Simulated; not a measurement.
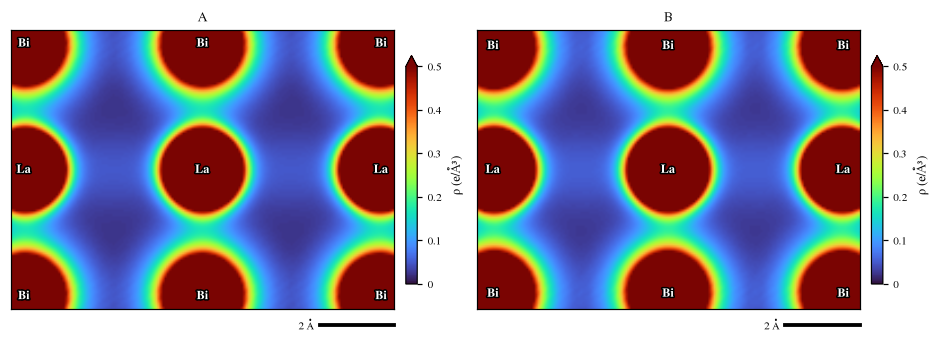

LaBi. The valence pseudo-density of two cells that differ in size, on the (011̄) plane of each (indices in the axes of the calculation cell), at one length scale and on one colour scale; one has 37.0 and the other 39.2 Å³ an atom.

Computed with an electronic-structure code, DFT r2SCAN, scalar-relativistic, plane waves, PAW.

In a PAW calculation such maps are meaningful between the atoms, not at the nuclei.

Q: Which is the denser cell? Describe the effect of the change.

A: Panel B is the smaller cell, by 6 % in volume. From the larger cell to the smaller, La–Bi goes from 3.40 to 3.33 Å, and the density at its midpoint from 0.17 to 0.19 e/Å³; the pressure goes from −2.6 to 0.0 GPa.

Time and hardware: of two timed runs behind this (inputs of 2 atoms), the shorter took 39 s of wall time and the longer 3.3 min, on one thread of AMD EPYC (Zen 3). The hosts were shared, and the program was a development build.
